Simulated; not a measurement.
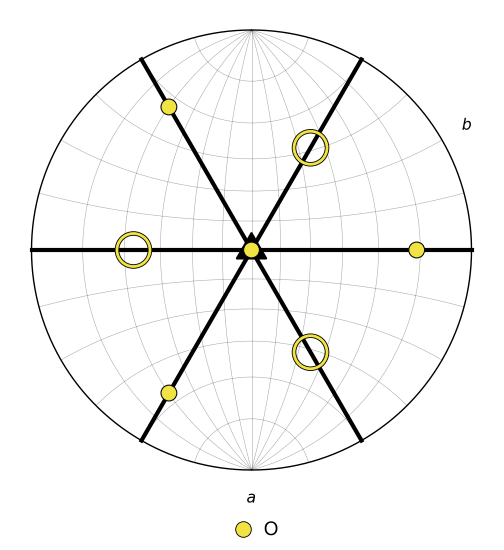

Directions from one lanthanum atom at (1/3, 2/3, 0.246) to its bonded neighbours, in stereographic projection down c (filled: above the plane of the page or in it, open: below). Crystal: La₂O₃, the geometry relaxed with DFT, r2SCAN, plane waves, PAW. All values are computed from the atomic coordinates in the standard setting (tolerance 0.002 Å).

Neighbours are counted up to 3.03 Å for O. The symmetry elements of the site are drawn in: heavy lines are mirror planes (a heavy rim: a mirror in the plane of the page); lens, triangle, square and hexagon are 2-, 3-, 4- and 6-fold axes, a lens in an open square is −4, a triangle in an open hexagon −6; thin dashed diameters join the ends of axes that lie in the page; a small open circle marks inversion.

```
CELL_PARAMETERS angstrom
3.93536 0.00000 0.00000
-1.96768 3.40812 0.00000
0.00000 0.00000 6.12592
ATOMIC_POSITIONS crystal
La 0.33333 0.66667 0.24613
La 0.66667 0.33333 0.75387
O 0.66667 0.33333 0.35388
O 0.00000 0.00000 0.00000
O 0.33333 0.66667 0.64612
```

How many neighbours are there, and at what angles?

7: 3 O at 2.37 Å, 1 O at 2.45 Å, 3 O at 2.73 Å. Angles between bonds: 74° (3×), 76° (6×), 92° (3×), 113° (3×), 124° (3×), 163° (3×).

What is the site's symmetry in the crystal?

Point group 3m (C3v), order 6: one threefold axis, three mirror planes. In No. 164, P-3m1 this is Wyckoff position 2d.

Cost: the r2SCAN relaxation behind this (15 atoms in its input) took 82 s of wall time on one NVIDIA H100 GPU, with 2 threads of AMD EPYC 7R13 (Zen 3). The host was shared, and the program was a development build.
